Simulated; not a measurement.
# What a change does: single-point calculation on ZnS

System: ZnS (P6₃mc, 4 atoms in the cell).
Method of run A: Kohn-Sham DFT of a periodic cell, HSE06 form with a typed share of exact exchange, built-in PAW, no spin polarisation.

The structure derives from an entry of the Crystallography Open Database. Text and figures count atoms from 1; the logs count them from 0 in places.

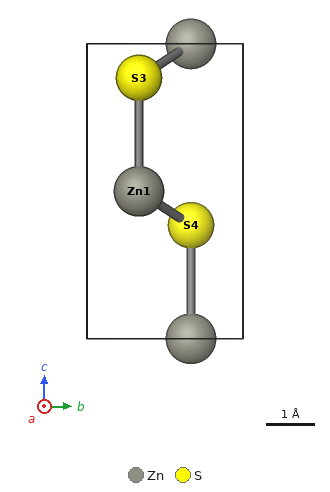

The input geometry (ball-and-stick view of the cell of the calculation, along the a axis; atoms are numbered from 1 in the order of the input). An atom can appear more than once, as a periodic image. Near neighbours in the periodic cell (some may lie outside the picture): Zn has 4 S at 2.31 to 2.40 Å; S has 4 Zn at 2.31 to 2.40 Å.

**Input, run A**
```yaml
crystal:
  lattice:
    - [3.811, 0.0, 0.0]
    - [-1.9055, 3.3004228138, 0.0]
    - [0.0, 0.0, 6.234]
  atoms:
    - { symbol: Zn, position: [0.6666666667, 0.3333333333, 0.5] }
    - { symbol: Zn, position: [0.3333333333, 0.6666666667, 0.0] }
    - { symbol: S, position: [0.6666666667, 0.3333333333, 0.885] }
    - { symbol: S, position: [0.3333333333, 0.6666666667, 0.385] }
hamiltonian:
  xc: { exchange: pbe, correlation: pbe, exx: { coeff: 0.2, omega: 0.2 } }
  pseudopotentials: { kind: paw }
kpoints:
  mp_grid: { grid: [4, 4, 3] }
scf:
  occupations: { method: fermi_dirac, width: 0.05 }
output:
  forces: true
  stress: true
  eigenvalues: true
```

Hardware: 1 × NVIDIA H100 80GB HBM3, 2 threads of AMD EPYC (Zen 3), 1656 GiB of memory available, shared host.

**Output, shortened to warnings, some set-up lines, iterations and results (run A)**
```
Warning: output.stress: scf.convergence.dr2_threshold = 1e-7 eV (the SCF's general default) is looser than the 4e-10 eV advised for a printed stress (1e-10 eV for each atom of the cell: 4). What an SCF threshold leaves in a stress goes as its square root, and in the free energy as the threshold itself, and one threshold admits the most on a small cell: of the crystals measured, under no hybrid …
Warning: output.stress: scf.exx.energy_threshold = 1e-6 eV is looser than the 4e-8 eV advised for a stress under a hybrid functional (1e-8 eV for each atom of the cell: 4). Every SCF of the exchange loop can meet its threshold on dr2 while the loop round them stops early: no threshold on dr2 bounds what that leaves in the stress. Set scf.exx.energy_threshold to 4e-8 eV or tighter. The threshold …
Basis set: ecut = 420 eV, 1521 PW (Γ), exchange–correlation on 54×54×90 points (8 copies of the dense FFT grid, shifted against one another)
Symmetry: 12 space group operations
k-points: 8 of 48 (time reversal used)
Initial density: superposition of atomic densities (neutral atoms: chi_scale 0, normalization atom), corrected by the library's trained network
[...]
SCF iter   1: F=—  HF=-8445.369165 eV  |F-HF|=—  |Δ(HF+E_count)|=         —  Δρ=1.35e-3  dr2=8.39e-4  ethr=1.77e-3  ⟨swp⟩=13.0  Hψ=917  notcnv=1
SCF iter   2: F=-8445.368854 eV  HF=-8445.369443 eV  |F-HF|=5.89e-4  |Δ(HF+E_count)|=   2.78e-4  Δρ=1.02e-3  dr2=4.74e-4  ethr=2.33e-6  ⟨swp⟩=5.6  Hψ=694  notcnv=0  defer=3
SCF 1 stopped early in 2 iterations: F = -8445.368854 eV  dr2 = 4.74e-4
SCF iter   1: F=—  HF=-8446.463034 eV  |F-HF|=—  |Δ(HF+E_count)|=         —  Δρ=1.73e-2  dr2=1.21e-1  ethr=1.32e-5  ⟨swp⟩=6.4  Hψ=871  notcnv=0
SCF iter   2: F=—  HF=-8446.432833 eV  |F-HF|=—  |Δ(HF+E_count)|=   3.02e-2  Δρ=2.92e-3  dr2=8.67e-3  ethr=1.32e-5  ⟨swp⟩=5.0  Hψ=722  notcnv=0
[... 8 lines ...]
SCF iter   3: F=—  HF=-8446.434769 eV  |F-HF|=—  |Δ(HF+E_count)|=   1.63e-6  Δρ=1.06e-5  dr2=6.68e-8  ethr=2.65e-10  ⟨swp⟩=4.9  Hψ=568  notcnv=0
SCF iter   4: F=—  HF=-8446.434769 eV  |F-HF|=—  |Δ(HF+E_count)|=   1.25e-8  Δρ=1.13e-6  dr2=8.03e-9  ethr=1.80e-10  ⟨swp⟩=3.0  Hψ=472  notcnv=0
SCF iter   5: F=—  HF=-8446.434769 eV  |F-HF|=—  |Δ(HF+E_count)|=   6.37e-8  Δρ=1.33e-6  dr2=1.43e-9  ethr=2.20e-12  ⟨swp⟩=5.2  Hψ=650  notcnv=0
SCF iter   6: F=-8446.434769 eV  HF=-8446.434769 eV  |F-HF|=5.64e-11  |Δ(HF+E_count)|=   4.44e-9  Δρ=7.55e-7  dr2=4.94e-10  ethr=1.90e-12  ⟨swp⟩=4.4  Hψ=417  notcnv=0  defer=1
SCF 3 converged in 6 iterations: F = -8446.434769 eV  dr2 = 4.94e-10
  Residual-converged pass: ⟨swp⟩=3.1  Hψ=398  notcnv=0  max |occ|·‖R‖ = 6.1e-7 eV (tolerance 6.3e-7 eV)  dr2=5.11e-10  dr2_onsite=1.36e-10  max |Δocc| = 9.0e-25
hybrid outer 2: dexx = +8.182e-7 eV, tail = 8.94e-9 eV, Δε = 2.10e-3 eV (about 3.90e-5 eV left of the loop's levels), ΔF = 3.55e-4 eV/Å (tail 8.60e-5)
hybrid SCF converged: 2 outer / 13 inner (+2 warm-up), last move |dexx| = 8.18e-7 eV, tail = 8.94e-9 eV
Stability not checked: this state was not tested for a lower state beside it, because the functional holds exact exchange (a hybrid, or Hartree-Fock), whose exchange loop this test does not read (fock_operator; see scf.lower_state_search)
Free energy (F): -8446.434768 eV
Frozen-core exchange: fock
Harris-Foulkes:  -8446.434768 eV  (|F-HF|=5.64e-11)
Internal energy: -8446.434768 eV  (E = F + TS)
E sigma→0 (E₀):  -8446.434768 eV
Fermi energy:    6.930704 eV
--- Per-component energies (eV) ---
  E_band       = -39.273475
  E_kinetic    = 476.586811
  E_local      = -4098.163285  (includes V_loc(G=0)·N_el)
  E_nonlocal   = 1292.910946
  E_hartree    = 1722.556609
  E_xc         = -392.204249
  E_vxc        = -234.656661  (∫ρ·V_xc dr)
  E_exx        = -85.522740  (= α·E_x^exact, valence–valence)
  E_paw        = -4855.325059  (= ΣΔE_a)
  E_vpaw       = -750.019249  (= ΣTr[D̂ρ^β])
  E_aug_tail   = -0.000749  (compensation charges beyond the density's cutoff)
  E_ewald      = -2508.163419
  E_core_change = 0.890367  (= ΣΔE_core)
  E_smearing   = -0.000000  (= −TS)
  E_closure    = -0.000001  (closes the sum)
  Σ components = -8446.434768   (vs F -8446.434768, Δ=1.82e-12)
--- Forces (eV/Å), atoms counted from 1 ---
  atom   1  Zn     0.00000000     0.00000000     0.33531181
  atom   2  Zn     0.00000000    -0.00000000     0.33531181
  atom   3  S      0.00000000     0.00000000    -0.33533534
  atom   4  S      0.00000000    -0.00000000    -0.33533534
  max |Σ_I F_I| component: 4.71e-5 eV/Å
--- Stress (GPa, compression-positive) ---
        2.782105       0.000000      -0.000000
        0.000000       2.782105      -0.000000
        0.000000      -0.000000       0.234992
  P = ⅓ Tr σ = 1.9331 GPa (19.331 kbar)
```

Run B used a changed input.

**The two runs side by side**

| quantity | run A | run B |
| --- | --- | --- |
| outcome | converged | converged |
| free energy per atom (eV) | −2111.6087 | −2111.5360 |
| gap on the mesh (eV) | 3.23 | 2.98 |
| pressure (GPa) | 1.93 | 2.06 |
| largest force (eV/Å) | 0.335 | 0.335 |
| SCF iterations | 15 | 16 |
| irreducible k-points | 8 | 8 |
| plane waves at Γ | 1521 | 1521 |
| wall time (shared host) | 8.6 s | 9.6 s |

Which change of the input explains these differences?

The change (lines with − go, lines with + come):
```diff
-  xc: { exchange: pbe, correlation: pbe, exx: { coeff: 0.2, omega: 0.2 } }
+  xc: { exchange: pbe, correlation: pbe, exx: { coeff: 0.15, omega: 0.2 } }
```

The total energies belong to different methods, so their difference says nothing on which is more stable or more accurate. The gap on the mesh goes from 3.23 to 2.98 eV. The SCF takes 16 iterations against 15.

**Output, shortened to warnings, some set-up lines, iterations and results (run B)**
```
Warning: output.stress: scf.convergence.dr2_threshold = 1e-7 eV (the SCF's general default) is looser than the 4e-10 eV advised for a printed stress (1e-10 eV for each atom of the cell: 4). What an SCF threshold leaves in a stress goes as its square root, and in the free energy as the threshold itself, and one threshold admits the most on a small cell: of the crystals measured, under no hybrid …
Warning: output.stress: scf.exx.energy_threshold = 1e-6 eV is looser than the 4e-8 eV advised for a stress under a hybrid functional (1e-8 eV for each atom of the cell: 4). Every SCF of the exchange loop can meet its threshold on dr2 while the loop round them stops early: no threshold on dr2 bounds what that leaves in the stress. Set scf.exx.energy_threshold to 4e-8 eV or tighter. The threshold …
Basis set: ecut = 420 eV, 1521 PW (Γ), exchange–correlation on 54×54×90 points (8 copies of the dense FFT grid, shifted against one another)
Symmetry: 12 space group operations
k-points: 8 of 48 (time reversal used)
Initial density: superposition of atomic densities (neutral atoms: chi_scale 0, normalization atom), corrected by the library's trained network
[...]
SCF iter   1: F=—  HF=-8445.368868 eV  |F-HF|=—  |Δ(HF+E_count)|=         —  Δρ=1.07e-3  dr2=5.16e-4  ethr=1.77e-3  ⟨swp⟩=13.0  Hψ=920  notcnv=1
SCF iter   2: F=-8445.368992 eV  HF=-8445.369270 eV  |F-HF|=2.78e-4  |Δ(HF+E_count)|=   4.02e-4  Δρ=8.03e-4  dr2=2.78e-4  ethr=1.43e-6  ⟨swp⟩=5.8  Hψ=701  notcnv=0  defer=2
SCF 1 stopped early in 2 iterations: F = -8445.368992 eV  dr2 = 2.78e-4
SCF iter   1: F=—  HF=-8446.162636 eV  |F-HF|=—  |Δ(HF+E_count)|=         —  Δρ=1.36e-2  dr2=7.49e-2  ethr=7.72e-6  ⟨swp⟩=7.9  Hψ=886  notcnv=0
SCF iter   2: F=—  HF=-8446.145479 eV  |F-HF|=—  |Δ(HF+E_count)|=   1.72e-2  Δρ=2.65e-3  dr2=6.26e-3  ethr=7.72e-6  ⟨swp⟩=5.0  Hψ=726  notcnv=0
[... 9 lines ...]
SCF iter   3: F=—  HF=-8446.144145 eV  |F-HF|=—  |Δ(HF+E_count)|=   6.56e-7  Δρ=5.26e-6  dr2=1.60e-8  ethr=6.10e-11  ⟨swp⟩=5.2  Hψ=662  notcnv=0  defer=1
SCF iter   4: F=—  HF=-8446.144145 eV  |F-HF|=—  |Δ(HF+E_count)|=   8.35e-9  Δρ=7.79e-7  dr2=6.01e-9  ethr=3.38e-11  ⟨swp⟩=4.1  Hψ=521  notcnv=0
SCF iter   5: F=—  HF=-8446.144145 eV  |F-HF|=—  |Δ(HF+E_count)|=   2.96e-8  Δρ=8.72e-7  dr2=9.83e-10  ethr=1.00e-12  ⟨swp⟩=4.2  Hψ=487  notcnv=0
SCF iter   6: F=-8446.144145 eV  HF=-8446.144145 eV  |F-HF|=1.02e-10  |Δ(HF+E_count)|=   2.02e-9  Δρ=3.33e-7  dr2=1.32e-10  ethr=1.00e-12  ⟨swp⟩=3.0  Hψ=384  notcnv=0
SCF 3 converged in 6 iterations: F = -8446.144145 eV  dr2 = 1.32e-10
  Residual-converged pass: ⟨swp⟩=3.0  Hψ=409  notcnv=0  max |occ|·‖R‖ = 5.8e-7 eV (tolerance 6.3e-7 eV)  dr2=1.37e-10  dr2_onsite=5.58e-11  max |Δocc| = 1.8e-24
hybrid outer 2: dexx = +2.578e-7 eV, tail = 1.89e-9 eV, Δε = 1.25e-3 eV (about 1.71e-5 eV left of the loop's levels), ΔF = 2.17e-4 eV/Å (tail 4.54e-5)
hybrid SCF converged: 2 outer / 14 inner (+2 warm-up), last move |dexx| = 2.58e-7 eV, tail = 1.89e-9 eV
Stability not checked: this state was not tested for a lower state beside it, because the functional holds exact exchange (a hybrid, or Hartree-Fock), whose exchange loop this test does not read (fock_operator; see scf.lower_state_search)
Free energy (F): -8446.144145 eV
Frozen-core exchange: fock
Harris-Foulkes:  -8446.144145 eV  (|F-HF|=1.02e-10)
Internal energy: -8446.144145 eV  (E = F + TS)
E sigma→0 (E₀):  -8446.144145 eV
Fermi energy:    6.953907 eV
--- Per-component energies (eV) ---
  E_band       = -26.164048
  E_kinetic    = 476.815710
  E_local      = -4094.214272  (includes V_loc(G=0)·N_el)
  E_nonlocal   = 1291.125177
  E_hartree    = 1718.974498
  E_xc         = -411.386918
  E_vxc        = -245.823029  (∫ρ·V_xc dr)
  E_exx        = -64.052226  (= α·E_x^exact, valence–valence)
  E_paw        = -4855.918627  (= ΣΔE_a)
  E_vpaw       = -763.911485  (= ΣTr[D̂ρ^β])
  E_aug_tail   = -0.000748  (compensation charges beyond the density's cutoff)
  E_ewald      = -2508.163419
  E_core_change = 0.676680  (= ΣΔE_core)
  E_smearing   = -0.000000  (= −TS)
  E_closure    = -0.000001  (closes the sum)
  Σ components = -8446.144145   (vs F -8446.144145, Δ=-1.82e-12)
--- Forces (eV/Å), atoms counted from 1 ---
  atom   1  Zn     0.00000000     0.00000000     0.33480226
  atom   2  Zn     0.00000000    -0.00000000     0.33480226
  atom   3  S     -0.00000000     0.00000000    -0.33480968
  atom   4  S     -0.00000000    -0.00000000    -0.33480968
  max |Σ_I F_I| component: 1.48e-5 eV/Å
--- Stress (GPa, compression-positive) ---
        2.902091       0.000000      -0.000000
        0.000000       2.902091       0.000000
       -0.000000      -0.000000       0.386443
  P = ⅓ Tr σ = 2.0635 GPa (20.635 kbar)
```

For both runs: Warnings: the exchange loop's threshold is looser than advised for the stress; the SCF threshold is looser than advised for the printed stress.
